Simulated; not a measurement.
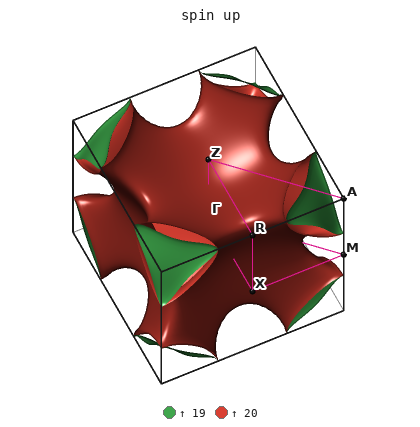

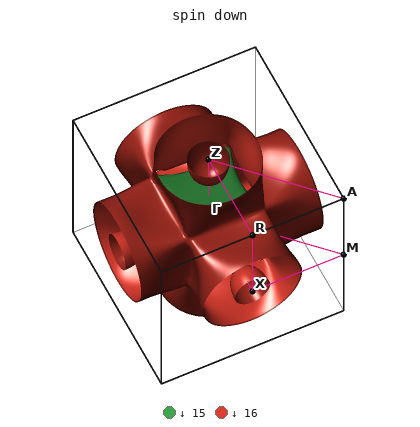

Spin-resolved Fermi surfaces of MnHg (P4/mmm); the net moment is 3.9 μB per cell, and spin up is the majority channel.

Computed with an electronic-structure code, DFT PBE, scalar-relativistic, plane waves, PAW; levels and slopes on a dense k mesh at the converged density. Collinear spin polarisation. k mesh for the levels: 24×24×24. Cell and positions as given, without relaxation.

**What is the spin polarisation of the states at the Fermi level?**

Spin up has two and spin down two bands crossing, with 0.32 and 1.4 states/eV per cell, so (N↑ − N↓)/(N↑ + N↓) = −0.63.

The run ends with a net moment of 3.9 μB a cell, the order reached from its starting moments, not necessarily the lowest. Spin-orbit coupling is left out; with Hg it can split, shift or remove sheets. Necks and pockets thinner than about two mesh steps aren't resolved, so separate pockets may in truth be joined.

Cost: the run behind this (2 atoms in its input) took 94 s of wall time on one thread of Arm Neoverse V2, with a peak memory of 1 GiB. The host was shared with other jobs. The program was a development build.
